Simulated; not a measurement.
Cell and atoms:

```cif
data_structure
_symmetry_space_group_name_H-M 'I m -3 m'
_symmetry_Int_Tables_number 229
_cell_length_a 2.8852
_cell_length_b 2.8852
_cell_length_c 2.8852
_cell_angle_alpha 90.000
_cell_angle_beta 90.000
_cell_angle_gamma 90.000
_cell_volume 24.02
loop_
_atom_site_label
_atom_site_type_symbol
_atom_site_symmetry_multiplicity
_atom_site_Wyckoff_symbol
_atom_site_fract_x
_atom_site_fract_y
_atom_site_fract_z
_atom_site_occupancy
Cu1 Cu 2 a 0.00000 0.00000 0.00000 1
```

What crystal do these data define?

Answer. The element is copper. The lattice is body-centred cubic and the space group Im-3m (No. 229). Prototype: body-centred cubic (W type). The cell holds two atoms. Cu is surrounded by eight Cu in a cubic arrangement at 2.50 Å. Some metal-metal contacts may not be counted. The bonds build a three-dimensional framework.

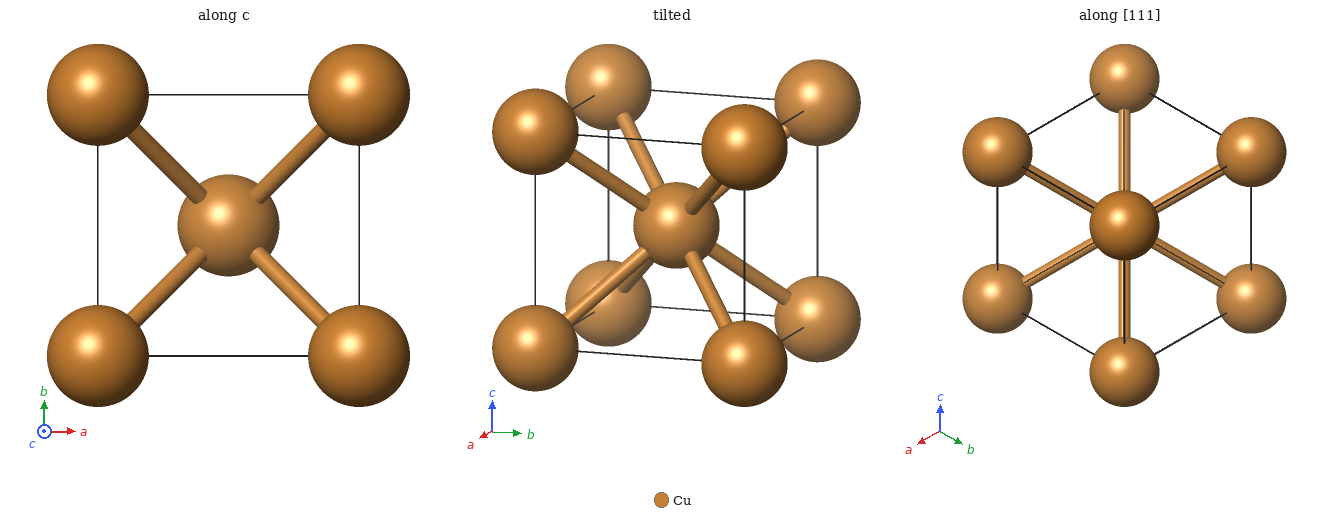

An orthographic ball-and-stick view of the structure, along the c axis, slightly off an axis and along [111]. Lines trace the edges of the conventional unit cell.

Its origin is a structure listed in the Materials Project, with elements exchanged, so it need not be a known form of the compound. Atoms and cell were optimised with the program, DFT PBE, scalar-relativistic, plane waves, PAW.

Cost: the PBE cell relaxation behind this took 9.1 s of wall time on one thread of AMD EPYC 7R43 (Zen 3), with a peak memory of 0.4 GiB. Launch command: `dft run input.yaml --threads 1 --pin off --max-ram 2560MiB --backend cpu --events-out ev --progress --plain --runs-dir out`. The host was shared, and the program was a development build.
